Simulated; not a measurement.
System: Ti₆O, space group P-31m (No. 162).

Starting cell:
```
CELL_PARAMETERS angstrom
5.05243 0.00000 0.00000
-2.52621 4.37553 0.00000
0.00000 0.00000 4.69045
ATOMIC_POSITIONS crystal
Ti 0.33133 0.00000 0.25948
Ti 0.00000 0.33133 0.25948
Ti 0.66867 0.66867 0.25948
Ti 0.00000 0.66867 0.74052
Ti 0.66867 0.00000 0.74052
Ti 0.33133 0.33133 0.74052
O 0.00000 0.00000 0.00000
```

How it was computed, with an electronic-structure code: third-order Birch-Murnaghan fit to density functional energies at scaled volumes of the given relaxed cell, shape and atoms relaxed at each volume (as far as symmetry leaves them free); energies count from the fitted minimum; plane waves with PAW datasets, Γ-centred k mesh. Level: PBEsol, no spin polarisation.

- wave cutoff: 420 eV
- k mesh: 12×12×8
- occupations: Gaussian
- smearing width: 0.1 eV

Describe the result: the energy above the minimum and pressure against volume. The volume takes the values 13.036, 13.480, 13.924, 14.369, 14.813, 15.258, 15.702, 16.294 Å³/atom.

A third-order Birch–Murnaghan fit gives V0 = 14.81 Å³/atom, B0 = 143 GPa and B′ = 3.8. The energy above the minimum is 115.7 meV/atom at volume 13.036 Å³/atom and 56.9 meV/atom at 16.294 Å³/atom; the lowest computed point is at volume 14.813 Å³/atom (0.0 meV/atom). The pressure falls from 23.15 GPa at volume 13.036 Å³/atom to −11.31 GPa at 16.294 Å³/atom, and changes sign near 14.81 Å³/atom. The solid is metallic at every point.

| volume (Å³/atom) | energy above the minimum (meV/atom) | pressure (GPa) |
| --- | --- | --- |
| 13.036 | 115.7 | 23.15 |
| 13.480 | 61.6 | 16.05 |
| 13.924 | 25.9 | 9.91 |
| 14.369 | 6.1 | 4.58 |
| 14.813 | 0.0 | −0.03 |
| 15.258 | 5.8 | −4.02 |
| 15.702 | 21.9 | −7.45 |
| 16.294 | 56.9 | −11.31 |

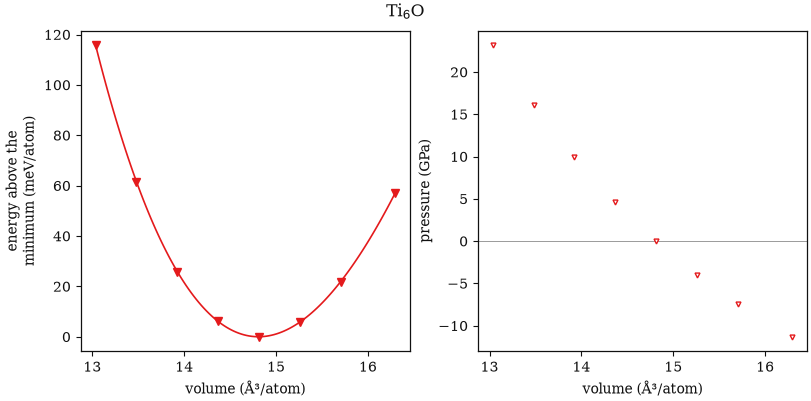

Caveats: no spin polarisation, a magnetic state may lie lower.

Wall time of the runs with 7 atoms in the input, where recorded: PBEsol fixed-volume relaxation (7 runs), 2.7 to 4.5 min each; PBEsol cell relaxation, 8.2 min. They ran on 2 threads of Intel Xeon at 2.5 GHz (Skylake/Cascade Lake). Launch command: `dft run input.yaml --threads 2 --pin off --max-ram 5120MiB --backend cpu --events-out ev --progress --plain --runs-dir out`. Each time covers all that its run computed. The hosts were shared, so the times are rough. The program was a development build.
